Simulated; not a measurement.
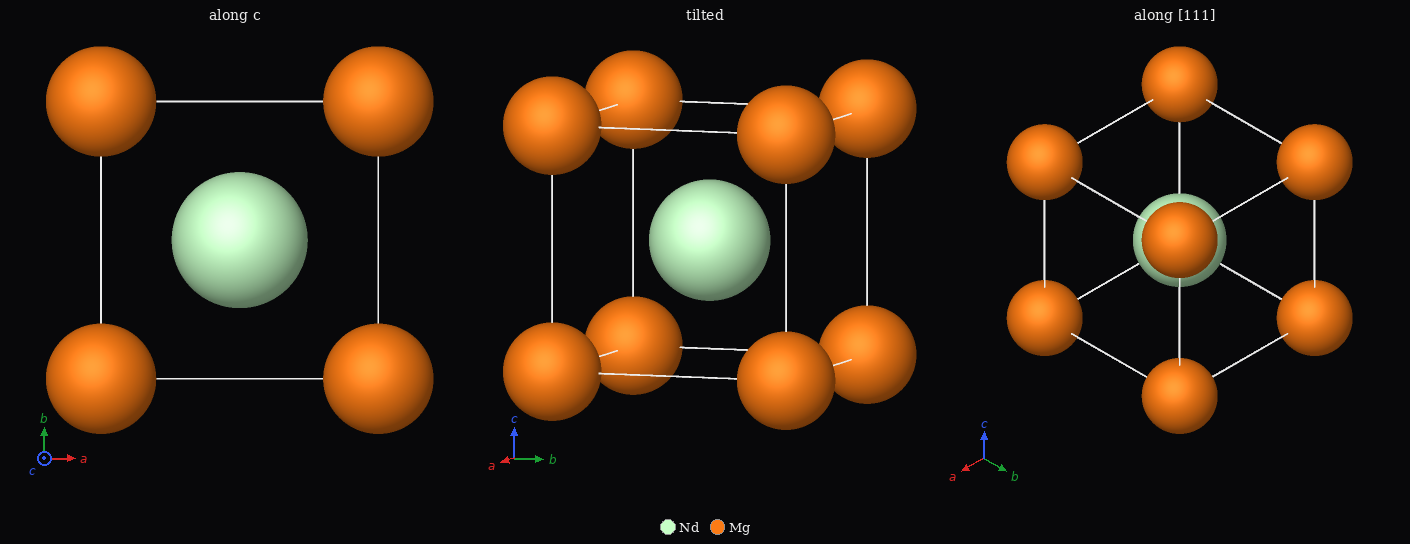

Structure drawing (spheres-only), viewed along the c axis, slightly off an axis and along [111]. Thin lines show the conventional unit cell, with boundary atoms drawn in all their periodic places.

The lattice constants are a = 3.88 Å, b = 3.88 Å, c = 3.88 Å, α = 90.00°, β = 90.00°, γ = 90.00°.

Q: What composition does the cell have?

A: NdMg. The cell holds 1 Nd, 1 Mg, counting shared atoms by their share.

Q: Name the space group.

A: Pm-3m (No. 221), with Nd on 1b and Mg on 1a.

Q: Which textbook structure type do you recognise?

A: Caesium chloride (CsCl, B2) type.

Provenance: a structure as deposited in the Crystallography Open Database, scaled to 100.1 % of the listed volume; not relaxed. An electronic-structure calculation with the program was run on it.

Run time: the run behind this (4 atoms in its input) needed 2.3 min (wall time) on one thread (processor not recorded). The program was a development build.
